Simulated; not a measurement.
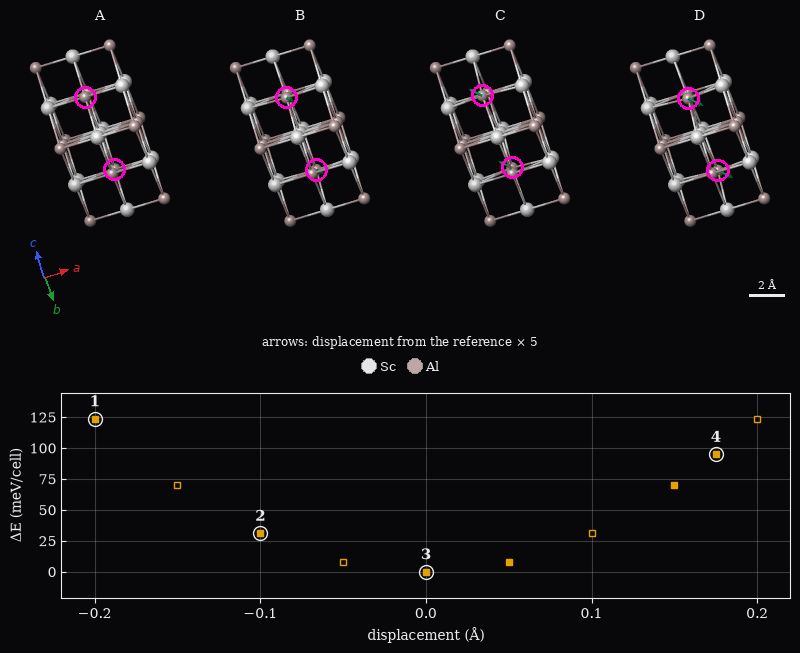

A scan of a crystal of ScAl (Pm-3m): an Al atom (one in each cell of 8 atoms) is moved towards the nearest copy of atom 6 (Al) at 3.369 Å, all else fixed. The frames are shuffled; the numbered points of the plot belong to them. Hollow markers are points alike by symmetry, not computed again. A ball-and-stick model of the cell of the calculation, seen from a free direction. The ringed atoms are those of the scanned coordinate. Green arrows: displacements from the reference.

Computed with DFT r2SCAN, scalar-relativistic, plane waves, PAW. (plane-wave cutoff 500 eV; k-point mesh 12 × 12 × 12; occupations gaussian; smearing width 0.15 eV; no spin polarisation). Energies (free energies at the smearing named) are counted from the relaxed crystal.

**Match the frames to the points.**

Point 1 is frame D (the displacement −0.20 Å, 123.7 meV/cell); 2 is frame B (the displacement −0.10 Å, 31.1 meV/cell); 3 is frame A (the displacement 0.00 Å, 0.0 meV/cell); 4 is frame C (the displacement 0.175 Å, 94.9 meV/cell). Of the computed points the lowest is at the displacement 0.00 Å, 0.0 meV/cell. At the ends of the scan the energy is 123.7 meV/cell (−0.20 Å) and 123.7 meV/cell (0.20 Å). A fit over the points gives a curvature at zero of about 6.2 eV/Å². The well is symmetric. At the highest point the shortest interatomic distance is 2.81 Å, against 2.92 Å in the reference. The distortion takes the space group from Pm-3m to I4mm.

Cost: 6 of the runs behind this (r2SCAN single point; inputs of 8 atoms) took 17 to 55 s of wall time each (median 43 s), on one thread of AMD EPYC 9R45 (Zen 5). Launch command: `dft run input.yaml --threads 1 --pin off --max-ram 2560MiB --backend cpu --events-out ev --progress --plain --runs-dir out`. The hosts were shared, so the times are rough. The program was a development build.
